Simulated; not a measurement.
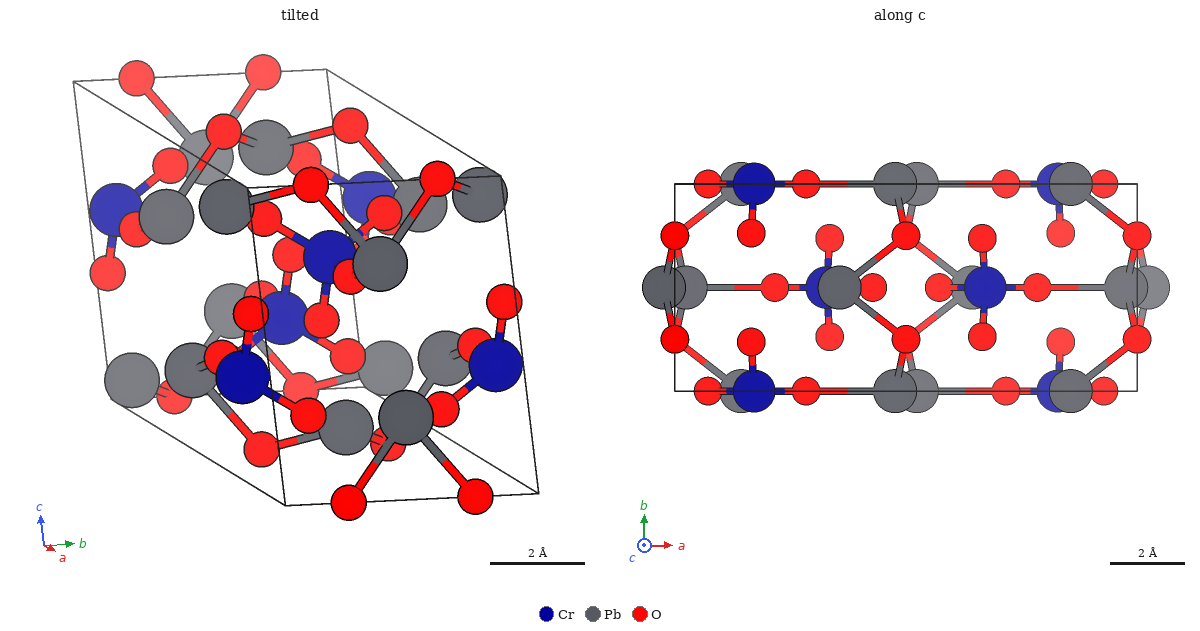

The image is a ball-and-stick drawing of a crystal, viewed slightly off an axis and along the c axis. The conventional unit cell is drawn as a box. Cell: a = 13.90 Å, b = 5.64 Å, c = 7.08 Å, α = 90.00°, β = 115.23°, γ = 90.00°.

Note that this is a structure as deposited in the Crystallography Open Database, scaled to 97.6 % of the listed volume, and that it hasn't been relaxed. An electronic-structure calculation with the program was run on it.

Question: Caption:

Answer: Formula: CrPb2O5. It belongs to space group C2/m (No. 12) and has a base-centred monoclinic lattice. Atoms per cell: 32 (4 Cr, 8 Pb, 20 O). The coordination, counted out to bonding distance, is Cr 4, Pb 2 to 3 (mean 2.5) and O 1 to 4 (mean 1.8).

The numbers come from DFT, PAW plane waves, r2SCAN, using an energy cutoff of 500 eV, k-points about 0.25 Å⁻¹ apart, Fermi-Dirac smearing of 0.01 eV, no spin polarisation (a spin-restricted run, not always the ground state).

Question: Is it conducting or gapped at this level?

Answer: A semiconductor at this level, with a gap of 2.01 eV on the k-mesh.

Question: What net charge does each kind of atom have (Bader)?

Answer: Cr +2.17 e; Pb +1.43 to +1.49 e; O -1.24 to -0.94 e.

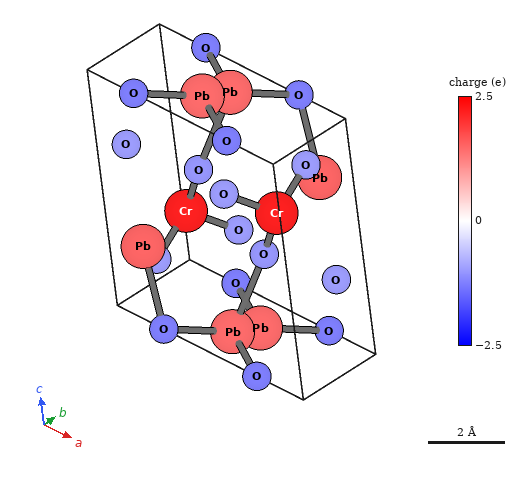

The atoms coloured by those charges. The run's cell of 16 atoms is drawn in a reduced setting, so axes and origin can differ from the first picture.

Question: Is this the optimised geometry for these settings?

Answer: No. The largest force is 0.92 eV/Å. The pressure is 2.3 GPa, so the cell would expand.

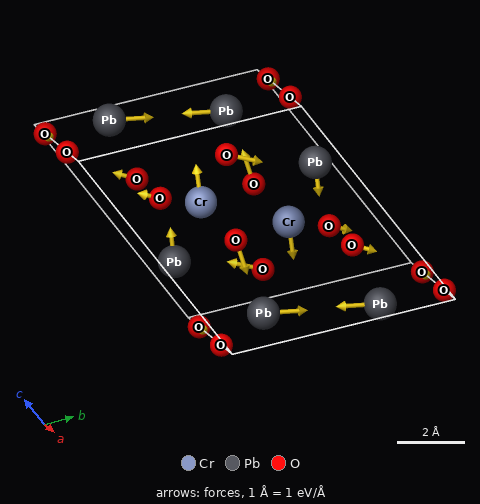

The forces as arrows. The run's cell of 16 atoms is drawn in a reduced setting, so axes and origin can differ from the first picture.

Timing: the run behind this (16 atoms in its input) took 2.8 min of wall time on one thread (processor not recorded). The program was a development build.
